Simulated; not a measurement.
ZnO: geometry relaxation (part 1 of 2)

The run: geometry relaxation of ZnO (P6₃mc, 4 atoms in the cell). Method and program: DFT r2SCAN, scalar-relativistic, plane waves, PAW, no spin polarisation.

The structure derives from a Materials Project entry. Figures and captions count atoms from 1; the log counts them from 0 in places.

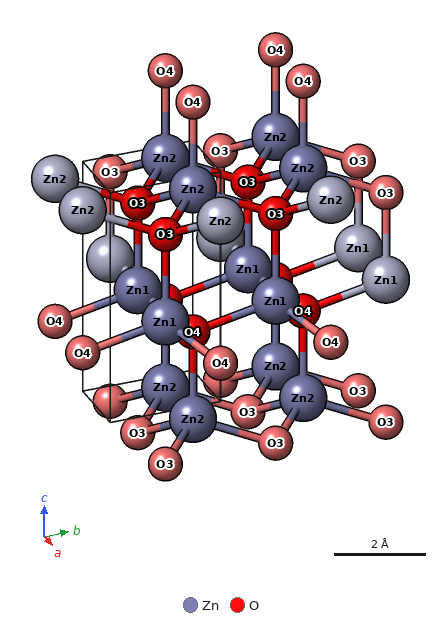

Fig. 1: The input geometry (ball-and-stick view of the cell of the calculation, repeated 2 × 2 × 1, seen slightly off an axis; neighbours outside the cell are drawn fainter; atoms are numbered from 1 in the order of the input). Near neighbours in the crystal (not all of them lie inside the picture): Zn has 4 O at 1.97 to 1.98 Å; O has 4 Zn at 1.97 to 1.98 Å.

## Key numbers

- outcome: converged
- space group (tolerance 0.01 Å): P6₃mc (186)
- electrons treated: 36
- free energy: −7789.8529 eV
- Fermi energy: 7.588 eV
- gap on the k-point mesh: 1.24 eV
- pressure: 0.00 GPa
- final volume: 47.24 Å³
- largest force (length of the vector) at the end: 0.004 eV/Å
- final cell: a = 3.235 Å, b = 3.235 Å, c = 5.212 Å, α = 90.00°, β = 90.00°, γ = 120.00°
- hardware: 8 threads of Arm Neoverse V2, 24 GiB of memory available, shared host
- wall time: 6.6 s (CPU time 46 s)
- peak memory: 0.56 GiB

## Input file
```yaml
crystal:
  lattice:
    - [3.2373510235, 0.0, 0.0]
    - [-1.6186755117, 2.8036282273, 0.0]
    - [0.0, 0.0, 5.2220613]
  atoms:
    - { symbol: Zn, position: [0.66666667, 0.33333333, 0.5005917] }
    - { symbol: Zn, position: [0.33333333, 0.66666667, 0.0005917] }
    - { symbol: O, position: [0.66666667, 0.33333333, 0.8797183] }
    - { symbol: O, position: [0.33333333, 0.66666667, 0.3797183] }
basis:
  ecutwfc: 500
kpoints:
  mp_grid: { grid: [9, 9, 6] }
hamiltonian:
  xc: r2scan
scf:
  occupations: { method: gaussian, width: 0.02 }
output:
  forces: true
  stress: true
  eigenvalues: true
  write_density: true
  write_potential: true
  elf: true
  volumetric_format: npy
relax:
  adjacent_minimum: "off"
  f_tol: 0.005
  max_steps: 80
  cell: { stress_tol: 0.05 }
```

Launch command:
```bash
dft run input.yaml --threads 8 --pin off --max-ram 14336MiB --backend cpu --events-out ev --progress --plain --runs-dir out
```

## Log
```
Engine: dft, aarch64-unknown-linux-gnu
Pseudopotentials: kind: paw
Pseudopotential: Zn, paw, valence charge 12, recommended cutoff 500 eV (meta_gga), Zn.paw
Pseudopotential: O, paw, valence charge 6, recommended cutoff 500 eV (meta_gga), O.paw
Functional definition: r2SCAN
  parameter k0 = 0.174
  parameter k1 = 0.065
  parameter a1 = 4.9479
  exchange = r2scan_x(k0 = k0, k1 = k1, a1 = a1)
  correlation = r2scan_c
Crystal: 4 atoms, lattice volume = 47.397 Å³
Basis set: ecut = 500 eV, 1177 PW (Γ), exchange–correlation on 96×96×160 points (64 copies of the dense FFT grid, shifted against one another)
Bands: 22, of which v1, the nominal top of the filled ones, is band 18 counted from 1 (17 counted from 0)
Symmetry: 12 space group operations
Space group: P63mc (ITA 186), of the structure as read, at distance tolerance 3.6e-5 Å
k-points: 48 of 486 (time reversal used)
Non-local potential: Zn, projectors of the file, l = 0: 2, l = 1: 2, l = 2: 3, l = 3: 1
Non-local potential: O, projectors of the file, l = 0: 2, l = 1: 2, l = 2: 1
PAW form: soft (Blöchl's): semilocal exchange-correlation on the pseudo side does not see the compensation charge
PAW frozen core: Zn, regenerated for the run's functional (the file was generated under x = pbe(κ = 0.804, μ = 0.2195149727645171), c = pbe(β = 0.06672455060314922))
PAW frozen core: O, regenerated for the run's functional (the file was generated under x = pbe(κ = 0.804, μ = 0.2195149727645171), c = pbe(β = 0.06672455060314922))
PAW one-centre angular grid: Zn, 590 points (default); XC on 261 of its mesh's 2673 points in the sphere
PAW one-centre angular grid: O, 302 points (default); XC on 160 Gauss nodes
Initial density: superposition of atomic densities (neutral atoms: chi_scale 0, normalization atom), corrected by the library's trained network
Initial wavefunctions: pseudopotential atomic-orbital guess
Functional: x = r2scan, c = r2scan; τ floored in thin density (d = 2e-4 eV/Å³)
SCF iter   1: F=—  HF=-7789.832086 eV  |F-HF|=—  |Δ(HF+E_count)|=         —  Δρ=2.02e-2  dr2=9.45e-2  dr2_τ=9.95e-2  ethr=1.77e-3  ⟨swp⟩=5.9  Hψ=4734  notcnv=0
preconditioner: auto → Resta (q_TF=auto, 2.606 Å⁻¹)  ε∞=6.6  [insulator: Δε(μ)=1.374 eV  Ē_g=13.694 eV  σ=0.020 eV  W_gap=1.00  n_scr=22 (ndim 8)  ℏωp=32.4 eV  f_vac=0.034  D(μ)=0.00/eV (n_scr^D=0)  ε∞_Penn≈6.6]
SCF iter   2: F=—  HF=-7789.856261 eV  |F-HF|=—  |Δ(HF+E_count)|=   2.42e-2  Δρ=4.94e-3  dr2=9.38e-3  dr2_τ=6.72e-4  ethr=2.63e-4  ⟨swp⟩=2.4  Hψ=2422  notcnv=0
SCF iter   3: F=—  HF=-7789.853677 eV  |F-HF|=—  |Δ(HF+E_count)|=   2.58e-3  Δρ=4.76e-3  dr2=5.38e-3  dr2_τ=2.13e-4  ethr=2.61e-5  ⟨swp⟩=2.0  Hψ=2016  notcnv=0
SCF iter   4: F=—  HF=-7789.852488 eV  |F-HF|=—  |Δ(HF+E_count)|=   1.19e-3  Δρ=5.51e-4  dr2=1.15e-4  dr2_τ=2.70e-5  ethr=1.50e-5  ⟨swp⟩=3.0  Hψ=1995  notcnv=0
SCF iter   5: F=—  HF=-7789.852564 eV  |F-HF|=—  |Δ(HF+E_count)|=   7.60e-5  Δρ=2.95e-4  dr2=2.40e-5  dr2_τ=2.05e-6  ethr=3.20e-7  ⟨swp⟩=2.4  Hψ=1851  notcnv=0
SCF iter   6: F=—  HF=-7789.852588 eV  |F-HF|=—  |Δ(HF+E_count)|=   2.34e-5  Δρ=4.57e-5  dr2=1.13e-6  dr2_τ=1.73e-8  ethr=6.65e-8  ⟨swp⟩=2.0  Hψ=1686  notcnv=0
SCF iter   7: F=—  HF=-7789.852588 eV  |F-HF|=—  |Δ(HF+E_count)|=   6.22e-7  Δρ=1.69e-5  dr2=1.17e-7  dr2_τ=7.70e-9  ethr=3.15e-9  ⟨swp⟩=2.0  Hψ=1834  notcnv=0
SCF iter   8: F=-7789.852588 eV  HF=-7789.852588 eV  |F-HF|=4.03e-8  |Δ(HF+E_count)|=   2.38e-8  Δρ=1.09e-5  dr2=5.39e-8  dr2_τ=4.21e-9  ethr=2.78e-10  ⟨swp⟩=8.6  Hψ=7324  notcnv=0
SCF 1 converged in 8 iterations: F = -7789.852588 eV  dr2 = 5.39e-8
  greatest PAW one-centre occupation: 0.987 electrons in one spin orbital (limit 2), on the Zn atom at site 1 (counted from 0), in its partial waves of l = 2
relax step   1: F+E_penalty+E_count = -7789.85258834 eV  Δ(F+E_penalty+E_count) = +0.000e0 eV  max|allowed force component| = 5.112e-3 eV/Å  Δτ_max = 0.0000 Å  P = -0.502 GPa  Ω = 47.397 Å³  (8 SCF iters, dr2 threshold 1.00e-7 eV, accepted)
Crystal: 4 atoms, lattice volume = 47.312 Å³
Basis set: ecut = 500 eV, 1165 PW (Γ), exchange–correlation on 96×96×160 points (64 copies of the dense FFT grid, shifted against one another)
Initial density: handed on by an earlier stage of this run
Initial wavefunctions: those handed on with the density
iter 1 solved again at ethr=4.46e-8 eV; its pass at ethr=3.10e-3 eV (dr2=1.60e-5 eV) is discarded
SCF iter   1: F=—  HF=-7789.852795 eV  |F-HF|=—  |Δ(HF+E_count)|=         —  Δρ=1.96e-4  dr2=1.46e-5  dr2_τ=6.04e-5  ethr=4.46e-8  ⟨swp⟩=2.0  Hψ=5348  notcnv=0
preconditioner: auto → Resta (q_TF=auto, 2.607 Å⁻¹)  ε∞=6.8  [insulator: Δε(μ)=1.236 eV  Ē_g=13.497 eV  σ=0.020 eV  W_gap=1.00  n_scr=22 (ndim 8)  ℏωp=32.4 eV  f_vac=0.035  D(μ)=0.00/eV (n_scr^D=0)  ε∞_Penn≈6.8]
SCF iter   2: F=—  HF=-7789.852852 eV  |F-HF|=—  |Δ(HF+E_count)|=   5.66e-5  Δρ=1.13e-4  dr2=5.50e-6  dr2_τ=1.76e-7  ethr=4.04e-8  ⟨swp⟩=2.0  Hψ=1920  notcnv=0
SCF iter   3: F=—  HF=-7789.852851 eV  |F-HF|=—  |Δ(HF+E_count)|=   8.65e-7  Δρ=5.17e-5  dr2=1.13e-6  dr2_τ=1.37e-7  ethr=1.53e-8  ⟨swp⟩=2.7  Hψ=1877  notcnv=0
SCF iter   4: F=-7789.852851 eV  HF=-7789.852851 eV  |F-HF|=1.05e-8  |Δ(HF+E_count)|=   3.09e-8  Δρ=2.26e-5  dr2=1.92e-7  dr2_τ=8.42e-9  ethr=1.11e-9  ⟨swp⟩=9.0  Hψ=7676  notcnv=0
SCF 2 converged in 4 iterations: F = -7789.852851 eV  dr2 = 1.92e-7
  greatest PAW one-centre occupation: 0.987 electrons in one spin orbital (limit 2), on the Zn atom at site 0 (counted from 0), in its partial waves of l = 2
relax step   2: F+E_penalty+E_count = -7789.85285099 eV  Δ(F+E_penalty+E_count) = -2.627e-4 eV  max|allowed force component| = 5.378e-3 eV/Å  Δτ_max = 0.0004 Å  P = -0.235 GPa  Ω = 47.312 Å³  energy of the carried Pulay correction = +5.439e-5 eV  (4 SCF iters, dr2 threshold 4.00e-7 eV, accepted)
Crystal: 4 atoms, lattice volume = 47.236 Å³
iter 1 solved again at ethr=4.34e-8 eV; its pass at ethr=3.10e-3 eV (dr2=1.56e-5 eV) is discarded
SCF iter   1: F=—  HF=-7789.852918 eV  |F-HF|=—  |Δ(HF+E_count)|=         —  Δρ=1.98e-4  dr2=1.44e-5  dr2_τ=5.84e-5  ethr=4.34e-8  ⟨swp⟩=2.0  Hψ=5367  notcnv=0
preconditioner: auto → Resta (q_TF=auto, 2.608 Å⁻¹)  ε∞=6.8  [insulator: Δε(μ)=1.239 eV  Ē_g=13.508 eV  σ=0.020 eV  W_gap=1.00  n_scr=22 (ndim 8)  ℏωp=32.4 eV  f_vac=0.034  D(μ)=0.00/eV (n_scr^D=0)  ε∞_Penn≈6.8]
SCF iter   2: F=—  HF=-7789.852963 eV  |F-HF|=—  |Δ(HF+E_count)|=   4.55e-5  Δρ=1.16e-4  dr2=5.48e-6  dr2_τ=1.83e-7  ethr=4.00e-8  ⟨swp⟩=2.0  Hψ=1920  notcnv=0
SCF iter   3: F=—  HF=-7789.852962 eV  |F-HF|=—  |Δ(HF+E_count)|=   6.78e-7  Δρ=5.37e-5  dr2=1.24e-6  dr2_τ=1.25e-7  ethr=1.52e-8  ⟨swp⟩=2.8  Hψ=1887  notcnv=0
SCF iter   4: F=—  HF=-7789.852962 eV  |F-HF|=—  |Δ(HF+E_count)|=   5.16e-8  Δρ=2.22e-5  dr2=1.88e-7  dr2_τ=8.05e-9  ethr=3.43e-9  ⟨swp⟩=3.0  Hψ=1985  notcnv=0
SCF iter   5: F=-7789.852962 eV  HF=-7789.852963 eV  |F-HF|=1.21e-8  |Δ(HF+E_count)|=   5.62e-8  Δρ=7.03e-6  dr2=2.16e-8  dr2_τ=1.23e-9  ethr=4.01e-10  ⟨swp⟩=7.2  Hψ=6484  notcnv=0
SCF 3 converged in 5 iterations: F = -7789.852962 eV  dr2 = 2.16e-8
relax step   3: F+E_penalty+E_count = -7789.85296250 eV  Δ(F+E_penalty+E_count) = -1.115e-4 eV  max|allowed force component| = 3.624e-3 eV/Å  Δτ_max = 0.0005 Å  P = +0.005 GPa  Ω = 47.236 Å³  energy of the carried Pulay correction = +1.032e-4 eV  (5 SCF iters, dr2 threshold 1.44e-7 eV, accepted)
Initial wavefunctions: pseudopotential atomic-orbital guess (no wavefunctions were taken with the density)
iter 1 solved again at ethr=1.68e-7 eV; its pass at ethr=3.10e-3 eV (dr2=6.04e-5 eV) is discarded
SCF iter   1: F=—  HF=-7789.852867 eV  |F-HF|=—  |Δ(HF+E_count)|=         —  Δρ=1.34e-5  dr2=3.54e-8  dr2_τ=1.51e-8  ethr=1.68e-7  ⟨swp⟩=3.0  Hψ=7706  notcnv=0
eigensolver tolerance schedule: the retry pair's looser diagonalisation over-reported the residual by 1706.04 of it (diagonalisation noise at 0.10 of the residual, at the tolerance the schedule requests for it); recorded, not acted on — ethr = c·dr2/N_el stays at c = 1.0e-1
preconditioner: auto → Resta (q_TF=auto, 2.608 Å⁻¹)  ε∞=6.8  [insulator: Δε(μ)=1.238 eV  Ē_g=13.505 eV  σ=0.020 eV  W_gap=1.00  n_scr=22 (ndim 8)  ℏωp=32.4 eV  f_vac=0.035  D(μ)=0.00/eV (n_scr^D=0)  ε∞_Penn≈6.8]
SCF iter   2: F=—  HF=-7789.852867 eV  |F-HF|=—  |Δ(HF+E_count)|=   1.76e-7  Δρ=7.75e-6  dr2=1.05e-8  dr2_τ=1.57e-9  ethr=9.84e-11  ⟨swp⟩=2.1  Hψ=1899  notcnv=0
SCF iter   3: F=—  HF=-7789.852867 eV  |F-HF|=—  |Δ(HF+E_count)|=   1.98e-9  Δρ=2.01e-6  dr2=1.14e-9  dr2_τ=2.27e-10  ethr=2.93e-11  ⟨swp⟩=2.0  Hψ=1883  notcnv=0
SCF iter   4: F=—  HF=-7789.852867 eV  |F-HF|=—  |Δ(HF+E_count)|=  1.14e-10  Δρ=6.35e-7  dr2=1.90e-10  dr2_τ=7.08e-12  ethr=3.16e-12  ⟨swp⟩=2.0  Hψ=1824  notcnv=0
SCF iter   5: F=—  HF=-7789.852867 eV  |F-HF|=—  |Δ(HF+E_count)|=  3.09e-11  Δρ=4.51e-7  dr2=9.13e-11  dr2_τ=3.92e-12  ethr=1.00e-12  ⟨swp⟩=5.9  Hψ=5298  notcnv=0
SCF iter   6: F=-7789.852867 eV  HF=-7789.852867 eV  |F-HF|=4.55e-12  |Δ(HF+E_count)|=  1.55e-11  Δρ=1.68e-7  dr2=1.55e-11  dr2_τ=2.46e-13  ethr=1.00e-12  ⟨swp⟩=4.1  Hψ=4874  notcnv=0
SCF 4 converged in 6 iterations: F = -7789.852867 eV  dr2 = 1.55e-11
relax step   4: F+E_penalty+E_count = -7789.85286710 eV  Δ(F+E_penalty+E_count) = +9.540e-5 eV  max|allowed force component| = 3.653e-3 eV/Å  Δτ_max = 0.0000 Å  P = +0.005 GPa  Ω = 47.236 Å³  stress off target by 2.01e-2 GPa  SCF on the basis re-selected at this cell (its energy is not comparable with the rows above)  (6 SCF iters)
```

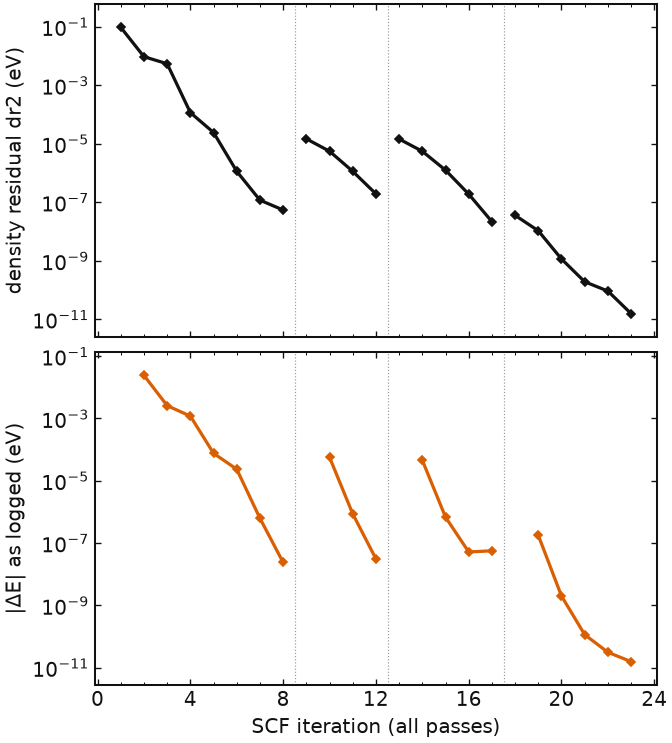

Fig. 2: Convergence of the self-consistent field: density residual dr2 and size of the energy change against the SCF iteration. The dotted lines part the SCF passes of the relaxation: geometry steps, rejected trials and re-solves on a re-selected basis. The passes take 8, 4, 5 and 6 iterations.
